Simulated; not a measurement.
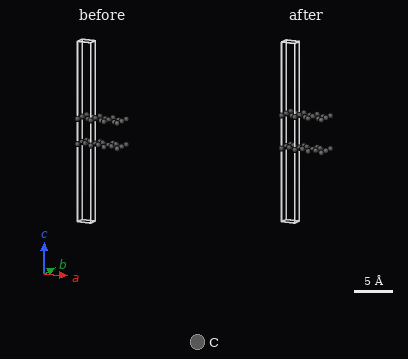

The structure of crystalline C (set up in P-3m1) before (left) and after (right) a relaxation, at one scale.

A ball-and-stick model of the cell of the calculation, repeated 3 × 2 × 1 with one cell outlined, seen slightly off an axis.

Computed with an electronic-structure code, DFT PBE, scalar-relativistic, plane waves, PAW. (plane-wave cutoff 420 eV; k-point mesh 18 × 18 × 2; occupations gaussian; smearing width 0.1 eV; no spin polarisation; cell and atoms relaxed; force threshold 0.005 eV/Å; at most 80 steps)

Q: Summarise the run.

A: The energy falls by 7.1 meV per atom in 7 accepted moves (8 points after the start). The largest force component goes from 0.053 to 0.0025 eV/Å. Pressure: 1.08 GPa at the start and 0.00 GPa at the end. At 1 point the geometry stayed and the basis and grid were re-selected for the new cell (energy shift of 0.1 meV per atom at most each time). The largest moves relative to the cell, 0.51 Å, are those of C atoms. The volume changes by +0.4 %, with a = b 2.456 → 2.467 Å (+0.4 %), c 24.134 → 24.032 Å (−0.4 %). Among the contacts that change: C–C 1.418 → 1.424 Å. The space group stays P-3m1 (No. 164). The run took 57 s on 1 thread of Intel(R) Xeon(R) 6975P-C (Granite Rapids), on a shared host, peak memory 0.46 GiB.

Limits of the set-up: without a dispersion correction the spacing of layers or molecules that only dispersion holds together is unreliable.
